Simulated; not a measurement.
Geometry relaxation of Pt (part 1 of 3)

System: Pt (slab, 24 atoms in the cell).
Method: DFT PBE+D3(BJ), scalar-relativistic, plane waves, PAW, no spin polarisation.

The structure derives from an entry of the Crystallography Open Database. The input holds or restrains some coordinates. Figures and captions count atoms from 1; the log counts them from 0 in places.

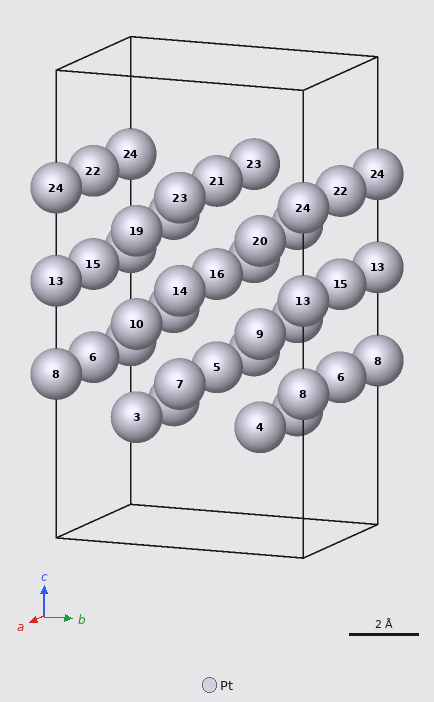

**Figure 1.** The structure as given in the input (spheres-only view of the cell of the calculation, with the vacuum cut short, seen slightly off an axis; atoms are numbered from 1 in the order of the input). An atom can appear more than once, as a periodic image.

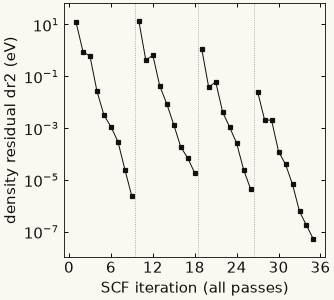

**Figure 2.** Convergence of the self-consistent field: density residual dr2 against the SCF iteration. The dotted lines part the SCF passes of the relaxation: geometry steps, rejected trials and re-solves on a re-selected basis. The passes take 9, 9, 8 and 9 iterations.

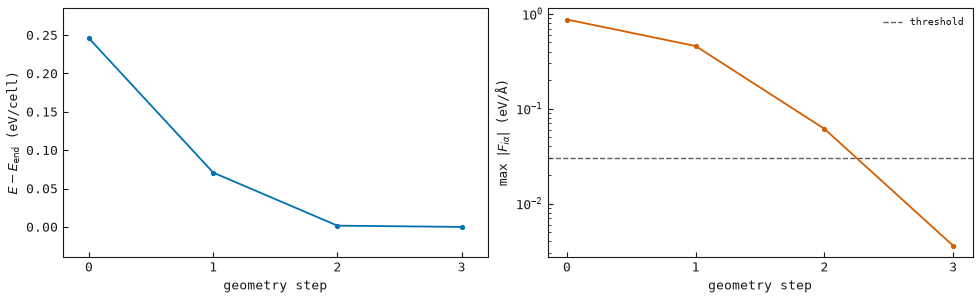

**Figure 3.** Progress of the restrained relaxation, step by step (the first geometry is step 0 here and step 1 in the log).

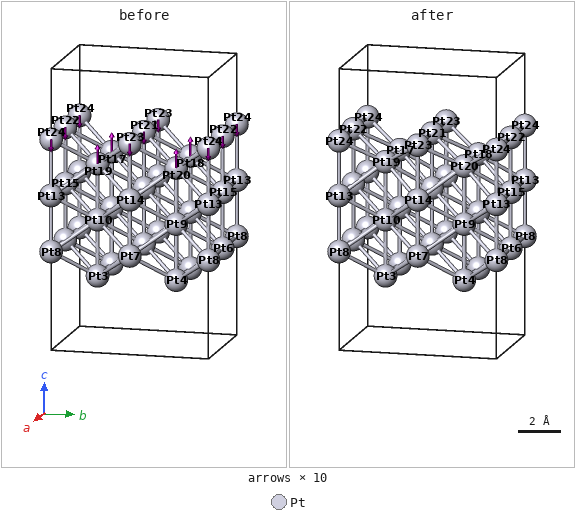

**Figure 4.** Before (left) and after (right) the restrained relaxation, at one scale (ball-and-stick view of the cell of the calculation, with the vacuum cut short, seen slightly off an axis). The pink arrows give the displacements, magnified 10 times. The largest moves, 0.097 Å, are those of Pt17, Pt18, Pt19 and Pt20. The cell doesn't change. Among the contacts that change: Pt10–Pt19 2.778 → 2.875 Å, Pt17–Pt21 2.778 → 2.700 Å, Pt13–Pt24 2.778 → 2.715 Å, Pt13–Pt17 2.778 → 2.829 Å. The energy falls by 0.246 eV per cell of the calculation in 3 geometry steps. Largest force component left free by the constraints: 0.87 eV/Å at the start, 0.0036 eV/Å at the end. (Atoms are counted from 1 in the order of the input.)

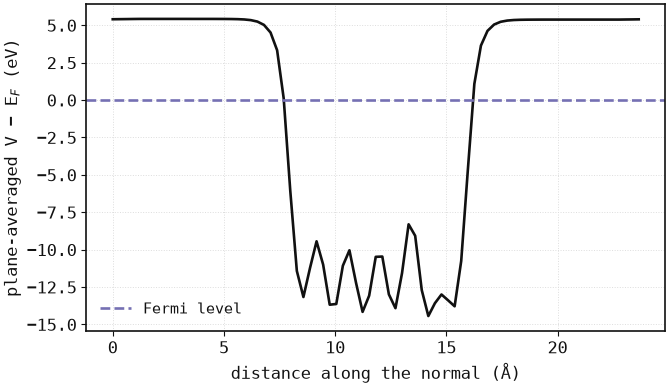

**Figure 5.** Plane average of the electrostatic potential energy of an electron across the cell, from the Fermi level. The vacuum level lies 5.38 eV above the Fermi level on the upper side and 5.43 eV on the lower.

These pictures come from the run below.

**The input**
```yaml
crystal:
  lattice:
    - [5.5558884585, 0.0, 0.0]
    - [0.0, 7.857212809, 0.0]
    - [0.0, 0.0, 23.9448605731]
  atoms:
    - { symbol: Pt, position: [0.25, 0.25, 0.3549822299] }
    - { symbol: Pt, position: [0.25, 0.75, 0.3549822299] }
    - { symbol: Pt, position: [0.75, 0.25, 0.3549822299] }
    - { symbol: Pt, position: [0.75, 0.75, 0.3549822299] }
    - { symbol: Pt, position: [0.5, 0.5, 0.4129893379] }
    - { symbol: Pt, position: [0.5, 0.0, 0.4129893379] }
    - { symbol: Pt, position: [0.0, 0.5, 0.4129893379] }
    - { symbol: Pt, position: [0.0, 0.0, 0.4129893379] }
    - { symbol: Pt, position: [0.75, 0.75, 0.470996446] }
    - { symbol: Pt, position: [0.75, 0.25, 0.470996446] }
    - { symbol: Pt, position: [0.25, 0.75, 0.470996446] }
    - { symbol: Pt, position: [0.25, 0.25, 0.470996446] }
    - { symbol: Pt, position: [0.0, 0.0, 0.529003554] }
    - { symbol: Pt, position: [0.0, 0.5, 0.529003554] }
    - { symbol: Pt, position: [0.5, 0.0, 0.529003554] }
    - { symbol: Pt, position: [0.5, 0.5, 0.529003554] }
    - { symbol: Pt, position: [0.25, 0.25, 0.5870106621] }
    - { symbol: Pt, position: [0.25, 0.75, 0.5870106621] }
    - { symbol: Pt, position: [0.75, 0.25, 0.5870106621] }
    - { symbol: Pt, position: [0.75, 0.75, 0.5870106621] }
    - { symbol: Pt, position: [0.5, 0.5, 0.6450177701] }
    - { symbol: Pt, position: [0.5, 0.0, 0.6450177701] }
    - { symbol: Pt, position: [0.0, 0.5, 0.6450177701] }
    - { symbol: Pt, position: [0.0, 0.0, 0.6450177701] }
basis:
  ecutwfc: 420
kpoints:
  mp_grid: { grid: [5, 4, 1] }
hamiltonian:
  xc: pbe
  dispersion: d3bj
scf:
  occupations: { method: gaussian, width: 0.1 }
output:
  forces: true
  eigenvalues: true
relax:
  adjacent_minimum: "off"
  f_tol: 0.03
  max_steps: 70
  constraints: [{ sites: [0, 1, 2, 3, 4, 5, 6, 7, 8, 9, 10, 11] }]
efield:
  axis: 3
  dipole_correction: true
```

Launch command:
```bash
dft run input.yaml --threads 8 --pin off --max-ram 22528MiB --backend cpu --events-out ev --progress --plain --runs-dir out
```

**The program's output**
```
Engine: dft, aarch64-unknown-linux-gnu
Pseudopotentials: kind: paw
Pseudopotential: Pt, paw, valence charge 18, recommended cutoff 420 eV (normal), Pt.paw
Functional definition: PBE
  parameter kappa = 0.804
  parameter beta = 0.06672455060314922
  exchange = pbe_x(kappa = kappa, mu = beta*pi^2/3)
  correlation = pbe_c(beta = beta)
Crystal: 24 atoms, lattice volume = 1045.284 Å³
Basis set: ecut = 420 eV, 20397 PW (Γ), exchange–correlation on 80×108×324 points (8 copies of the dense FFT grid, shifted against one another)
Bands: 260, of which v1, the nominal top of the filled ones, is band 216 counted from 1 (215 counted from 0)
Symmetry: 16 space group operations
k-points: 9 of 20
Non-local potential: Pt, projectors of the file, l = 0: 3, l = 1: 2, l = 2: 2, l = 3: 1
PAW form: soft (Blöchl's): semilocal exchange-correlation on the pseudo side does not see the compensation charge
PAW one-centre angular grid: Pt, 590 points (default); XC on 64 Gauss nodes
Initial density: superposition of atomic densities (neutral atoms: chi_scale 0, normalization atom), corrected by the library's trained network
Initial wavefunctions: pseudopotential atomic-orbital guess
Functional: x = pbe(κ = 0.804, μ = 0.2195149727645171), c = pbe(β = 0.06672455060314922)
SCF iter   1: F=—  HF=-300555.134863 eV  |F-HF|=—  |Δ(HF+E_count)|=         —  Δρ=1.31e-2  dr2=1.25e1  ethr=1.77e-3  p=0.000 e·Å  D=2.15e-13 V/Å  ΔV_dip=-0.00 eV  dr2_dipole=2.51e-7  V_vac-E_F(+/−)=4.98/4.98 eV  ⟨swp⟩=7.1  Hψ=9382  notcnv=0  defer=100
efield: sawtooth ramp at fractional position 0.9500 (placed from the atoms, in the widest stretch of the axis that holds none; the zero of the levels goes with the place), width 0.1000; the density the first Hamiltonian is built on has a dipole p = 0.000 e·Å; the dipole correction subtracts the counter field D = 2.15e-13 V/Å, which shifts the + side's vacuum level by -0.00 eV against the − side's; the planar-averaged density in the ramp window peaks in size at 6.3e-6 e/Å³
preconditioner: auto → LDOS  [metal: Δε(μ)=0.014 eV  Ē_g=6.970 eV  σ=0.100 eV  W_gap=0.08  n_scr=212 (ndim 8)  ℏωp=17.8 eV  f_vac=0.585  D(μ)=47.80/eV (n_scr^D=446)  β→1.0]
SCF iter   2: F=—  HF=-300554.807328 eV  |F-HF|=—  |Δ(HF+E_count)|=   3.28e-1  Δρ=7.92e-3  dr2=8.99e-1  ethr=1.77e-3  p=0.000 e·Å  D=7.06e-5 V/Å  ΔV_dip=-0.00 eV  dr2_dipole=9.64e-6  V_vac-E_F(+/−)=5.45/5.45 eV  ⟨swp⟩=2.0  Hψ=2777  notcnv=0  defer=258
SCF iter   3: F=—  HF=-300554.757061 eV  |F-HF|=—  |Δ(HF+E_count)|=   5.03e-2  Δρ=3.19e-3  dr2=5.95e-1  ethr=2.08e-4  p=-0.000 e·Å  D=-3.88e-5 V/Å  ΔV_dip=0.00 eV  dr2_dipole=7.37e-6  V_vac-E_F(+/−)=5.34/5.34 eV  ⟨swp⟩=2.0  Hψ=3177  notcnv=0  defer=265
SCF iter   4: F=—  HF=-300554.735953 eV  |F-HF|=—  |Δ(HF+E_count)|=   2.11e-2  Δρ=1.08e-3  dr2=2.68e-2  ethr=1.38e-4  p=0.000 e·Å  D=1.41e-5 V/Å  ΔV_dip=-0.00 eV  dr2_dipole=2.66e-8  V_vac-E_F(+/−)=5.43/5.43 eV  ⟨swp⟩=2.0  Hψ=2399  notcnv=0  defer=265
SCF iter   5: F=—  HF=-300554.738588 eV  |F-HF|=—  |Δ(HF+E_count)|=   2.64e-3  Δρ=4.11e-4  dr2=3.17e-3  ethr=6.20e-6  p=0.000 e·Å  D=2.59e-7 V/Å  ΔV_dip=-0.00 eV  dr2_dipole=7.91e-9  V_vac-E_F(+/−)=5.42/5.42 eV  ⟨swp⟩=2.0  Hψ=3124  notcnv=0  defer=255
SCF iter   6: F=—  HF=-300554.740263 eV  |F-HF|=—  |Δ(HF+E_count)|=   1.67e-3  Δρ=2.00e-4  dr2=1.12e-3  ethr=7.33e-7  p=0.000 e·Å  D=7.31e-7 V/Å  ΔV_dip=-0.00 eV  dr2_dipole=1.91e-8  V_vac-E_F(+/−)=5.41/5.41 eV  ⟨swp⟩=2.0  Hψ=3188  notcnv=0  defer=234
SCF iter   7: F=—  HF=-300554.740217 eV  |F-HF|=—  |Δ(HF+E_count)|=   4.62e-5  Δρ=1.17e-4  dr2=3.02e-4  ethr=2.60e-7  p=0.000 e·Å  D=2.64e-7 V/Å  ΔV_dip=-0.00 eV  dr2_dipole=7.68e-9  V_vac-E_F(+/−)=5.41/5.41 eV  ⟨swp⟩=1.8  Hψ=2460  notcnv=0  defer=234
SCF iter   8: F=—  HF=-300554.740230 eV  |F-HF|=—  |Δ(HF+E_count)|=   1.28e-5  Δρ=3.15e-5  dr2=2.48e-5  ethr=6.99e-8  p=-0.000 e·Å  D=-8.16e-8 V/Å  ΔV_dip=0.00 eV  dr2_dipole=5.55e-10  V_vac-E_F(+/−)=5.41/5.41 eV  ⟨swp⟩=2.0  Hψ=3003  notcnv=0  defer=234
SCF iter   9: F=-300554.740228 eV  HF=-300554.740229 eV  |F-HF|=1.06e-6  |Δ(HF+E_count)|=   9.51e-7  Δρ=1.26e-5  dr2=2.30e-6  ethr=5.21e-9  p=0.000 e·Å  D=3.27e-8 V/Å  ΔV_dip=-0.00 eV  dr2_dipole=6.43e-10  V_vac-E_F(+/−)=5.41/5.41 eV  ⟨swp⟩=16.0  Hψ=11449  notcnv=0
SCF 1 converged in 9 iterations: F = -300554.740228 eV  dr2 = 2.30e-6
  greatest PAW one-centre occupation: 1.000 electrons in one spin orbital (limit 2), on the Pt atom at site 11 (counted from 0), in its partial waves of l = 0
relax step   1: F+E_penalty+E_count = -300554.74022750 eV  Δ(F+E_penalty+E_count) = +0.000e0 eV  max|allowed force component| = 8.723e-1 eV/Å  Δτ_max = 0.0000 Å  (9 SCF iters, dr2 threshold 2.25e-5 eV, accepted)
Initial density: handed on by an earlier stage of this run
Initial wavefunctions: those handed on with the density
SCF iter   1: F=—  HF=-300555.134159 eV  |F-HF|=—  |Δ(HF+E_count)|=         —  Δρ=1.42e-2  dr2=1.37e1  ethr=3.10e-3  p=0.000 e·Å  D=2.97e-7 V/Å  ΔV_dip=-0.00 eV  dr2_dipole=4.66e0  V_vac-E_F(+/−)=5.37/5.37 eV  ⟨swp⟩=4.0  Hψ=5109  notcnv=0  defer=244
efield: sawtooth ramp at fractional position 0.9500 (handed on by an earlier solve), width 0.1000; the density the first Hamiltonian is built on has a dipole p = 0.000 e·Å; the dipole correction subtracts the counter field D = 2.97e-7 V/Å, which shifts the + side's vacuum level by -0.00 eV against the − side's; the planar-averaged density in the ramp window peaks in size at 4.2e-6 e/Å³
preconditioner: auto → LDOS  [metal: Δε(μ)=0.009 eV  Ē_g=7.134 eV  σ=0.100 eV  W_gap=0.05  n_scr=212 (ndim 8)  ℏωp=17.8 eV  f_vac=0.588  D(μ)=47.07/eV (n_scr^D=422)  β→1.0]
SCF iter   2: F=—  HF=-300554.981989 eV  |F-HF|=—  |Δ(HF+E_count)|=   1.52e-1  Δρ=5.60e-3  dr2=4.08e-1  ethr=3.10e-3  p=0.008 e·Å  D=1.42e-3 V/Å  ΔV_dip=-0.03 eV  dr2_dipole=1.10e-3  V_vac-E_F(+/−)=5.41/5.44 eV  ⟨swp⟩=1.4  Hψ=2701  notcnv=0  defer=258
SCF iter   3: F=—  HF=-300554.949594 eV  |F-HF|=—  |Δ(HF+E_count)|=   3.24e-2  Δρ=3.79e-3  dr2=6.57e-1  ethr=9.45e-5  p=0.033 e·Å  D=5.71e-3 V/Å  ΔV_dip=-0.14 eV  dr2_dipole=1.21e-1  V_vac-E_F(+/−)=5.29/5.43 eV  ⟨swp⟩=2.9  Hψ=3914  notcnv=0  defer=265
SCF iter   4: F=—  HF=-300554.914698 eV  |F-HF|=—  |Δ(HF+E_count)|=   3.49e-2  Δρ=1.07e-3  dr2=4.14e-2  ethr=9.45e-5  p=0.022 e·Å  D=3.86e-3 V/Å  ΔV_dip=-0.09 eV  dr2_dipole=3.60e-4  V_vac-E_F(+/−)=5.34/5.43 eV  ⟨swp⟩=2.0  Hψ=3054  notcnv=0  defer=265
SCF iter   5: F=—  HF=-300554.915266 eV  |F-HF|=—  |Δ(HF+E_count)|=   5.68e-4  Δρ=5.67e-4  dr2=8.54e-3  ethr=9.59e-6  p=0.024 e·Å  D=4.20e-3 V/Å  ΔV_dip=-0.10 eV  dr2_dipole=1.33e-5  V_vac-E_F(+/−)=5.33/5.43 eV  ⟨swp⟩=1.7  Hψ=2898  notcnv=0  defer=261
SCF iter   6: F=—  HF=-300554.915166 eV  |F-HF|=—  |Δ(HF+E_count)|=   1.00e-4  Δρ=1.91e-4  dr2=1.34e-3  ethr=1.98e-6  p=0.022 e·Å  D=3.89e-3 V/Å  ΔV_dip=-0.09 eV  dr2_dipole=1.28e-5  V_vac-E_F(+/−)=5.34/5.43 eV  ⟨swp⟩=2.1  Hψ=3152  notcnv=0  defer=261
SCF iter   7: F=—  HF=-300554.915136 eV  |F-HF|=—  |Δ(HF+E_count)|=   3.06e-5  Δρ=1.02e-4  dr2=1.86e-4  ethr=3.09e-7  p=0.022 e·Å  D=3.87e-3 V/Å  ΔV_dip=-0.09 eV  dr2_dipole=2.46e-6  V_vac-E_F(+/−)=5.34/5.43 eV  ⟨swp⟩=2.0  Hψ=3150  notcnv=0  defer=261
SCF iter   8: F=—  HF=-300554.915173 eV  |F-HF|=—  |Δ(HF+E_count)|=   3.69e-5  Δρ=4.75e-5  dr2=6.89e-5  ethr=4.30e-8  p=0.022 e·Å  D=3.81e-3 V/Å  ΔV_dip=-0.09 eV  dr2_dipole=4.79e-6  V_vac-E_F(+/−)=5.34/5.43 eV  ⟨swp⟩=2.4  Hψ=3219  notcnv=0  defer=261
SCF iter   9: F=-300554.915167 eV  HF=-300554.915176 eV  |F-HF|=9.14e-6  |Δ(HF+E_count)|=   3.64e-6  Δρ=2.96e-5  dr2=1.83e-5  ethr=1.10e-8  p=0.022 e·Å  D=3.83e-3 V/Å  ΔV_dip=-0.09 eV  dr2_dipole=4.62e-7  V_vac-E_F(+/−)=5.34/5.43 eV  ⟨swp⟩=15.1  Hψ=9837  notcnv=0
SCF 2 converged in 9 iterations: F = -300554.915167 eV  dr2 = 1.83e-5
  greatest PAW one-centre occupation: 1.000 electrons in one spin orbital (limit 2), on the Pt atom at site 19 (counted from 0), in its partial waves of l = 0
relax step   2: F+E_penalty+E_count = -300554.91516700 eV  Δ(F+E_penalty+E_count) = -1.749e-1 eV  max|allowed force component| = 4.579e-1 eV/Å  Δτ_max = 0.1393 Å  (9 SCF iters, dr2 threshold 4.76e-5 eV, accepted)
iter 1 solved again at ethr=2.54e-4 eV; its pass at ethr=3.10e-3 eV (dr2=1.10e0 eV) is discarded
```

A run of the PBE+D3(BJ) relaxation behind this (24 atoms in its input) took 4.4 min of wall time on 8 threads of Intel Xeon at 2.5 GHz (Skylake/Cascade Lake), with a peak memory of 8.4 GiB. The host was shared, and the program was a development build.
